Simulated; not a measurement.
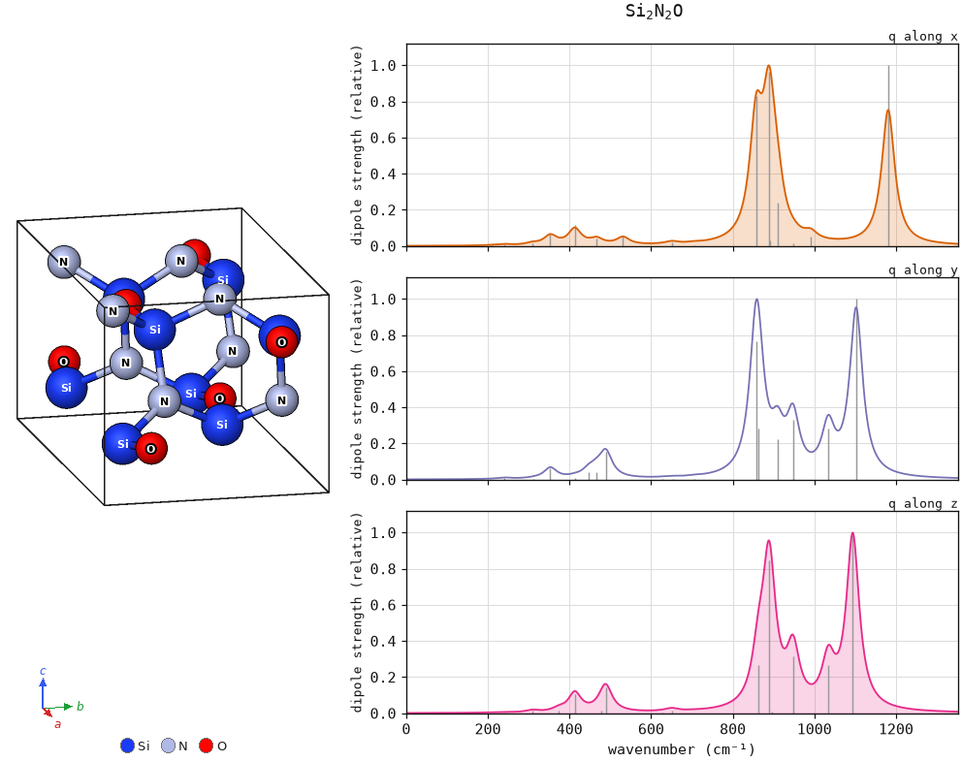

The figure shows the polar optical modes, transverse and longitudinal, for each direction of approach to the zone centre for Si₂N₂O, space group Cmc2_1 (No. 36). Lines are broadened by Lorentzians of 39 cm⁻¹ full width; each panel is scaled to its strongest line. The conventional cell is drawn beside the plot.

Starting cell:
```cif
data_structure
_symmetry_space_group_name_H-M 'P 1'
_symmetry_Int_Tables_number 1
_cell_length_a 5.2707
_cell_length_b 5.2707
_cell_length_c 4.8967
_cell_angle_alpha 90.000
_cell_angle_beta 90.000
_cell_angle_gamma 63.518
_cell_volume 121.76
loop_
_atom_site_label
_atom_site_type_symbol
_atom_site_fract_x
_atom_site_fract_y
_atom_site_fract_z
_atom_site_occupancy
Si1 Si 0.02657 0.32738 0.27555 1
Si2 Si 0.97343 0.67262 0.77555 1
Si3 Si 0.67262 0.97343 0.27555 1
Si4 Si 0.32738 0.02657 0.77555 1
N1 N 0.09575 0.34285 0.61978 1
N2 N 0.90425 0.65715 0.11978 1
N3 N 0.65715 0.90425 0.61978 1
N4 N 0.34285 0.09575 0.11978 1
O1 O 0.79020 0.20980 0.22533 1
O2 O 0.20980 0.79020 0.72533 1
```

Method: optical phonons of an insulator on the approach to the zone centre along x, y and z with the field of polar modes, imaginary frequencies are negative; plane waves with PAW datasets. Level: PBE, no spin polarisation.

- wave cutoff: 420 eV
- k mesh: 6×6×6
- occupations: fixed
- pressure: 0 GPa

> Where do the polar lines stronger than 2 % of the strongest lie for each direction?

Along x the polar lines lie at 353.1, 412.9, 466.2, 531.2, 857.2, 889.1, 890.3, 909.9, 991.2, 1180.8 cm⁻¹; along y the polar lines lie at 353.1, 446.9, 466.2, 489.0, 857.2, 863.3, 909.9, 947.6, 1034.1, 1102.4 cm⁻¹; along z the polar lines lie at 412.9, 489.0, 863.3, 889.1, 947.6, 1034.1, 1094.1 cm⁻¹.

The computed values:

| at | frequency (cm⁻¹) | dipole strength ((D/Å)²/amu) |
| --- | --- | --- |
| x | 176.8 | 0.004 |
| x | 208.9 | 0.168 |
| x | 241.2 | 0.637 |
| x | 268.4 | 0 |
| x | 308.3 | 1.1 |
| x | 353.1 | 5.55 |
| x | 387.7 | 0 |
| x | 412.9 | 9.37 |
| x | 414.9 | 0.087 |
| x | 434.8 | 0 |
| x | 466.2 | 3.44 |
| x | 531.2 | 4.41 |
| x | 600.4 | 0 |
| x | 628.9 | 0.069 |
| x | 650.7 | 1.45 |
| x | 703.1 | 0.075 |
| x | 704.9 | 0.37 |
| x | 857.2 | 65.5 |
| x | 880.7 | 0 |
| x | 889.1 | 76.3 |
| x | 890.3 | 2.37 |
| x | 909.9 | 19 |
| x | 945.9 | 0 |
| x | 949.2 | 1.07 |
| x | 991.2 | 4.27 |
| x | 1034.3 | 0 |
| x | 1180.8 | 79.1 |
| y | 176.8 | 0.004 |
| y | 209.9 | 0.04 |
| y | 241.2 | 0.637 |
| y | 268.4 | 0 |
| y | 312.4 | 0.217 |
| y | 353.1 | 5.55 |
| y | 387.7 | 0 |
| y | 413.3 | 0.634 |
| y | 434.8 | 0 |
| y | 446.9 | 3.35 |
| y | 466.2 | 3.44 |
| y | 489.0 | 13.1 |
| y | 600.4 | 0 |
| y | 628.5 | 0.139 |
| y | 653.7 | 0.402 |
| y | 703.2 | 0.018 |
| y | 704.9 | 0.37 |
| y | 857.2 | 65.5 |
| y | 863.3 | 24.2 |
| y | 880.7 | 0 |
| y | 909.9 | 19 |
| y | 945.9 | 0 |
| y | 947.6 | 28.3 |
| y | 948.2 | 0.144 |
| y | 1034.1 | 24 |
| y | 1034.3 | 0 |
| y | 1102.4 | 85.4 |
| z | 176.9 | 0.001 |
| z | 208.9 | 0.168 |
| z | 244.2 | 0.14 |
| z | 268.4 | 0 |
| z | 308.3 | 1.1 |
| z | 373.3 | 1.55 |
(the first 60 of 81 rows)

The PBE phonon run behind this took 5.3 min of wall time on 4 threads of AMD EPYC (Zen 3), with a peak memory of 2.1 GiB. Launch command: `dft run input.yaml --threads 4 --pin off --max-ram 12288MiB --backend cpu --events-out ev --progress --plain --runs-dir out`. The host was shared, and the program was a development build.
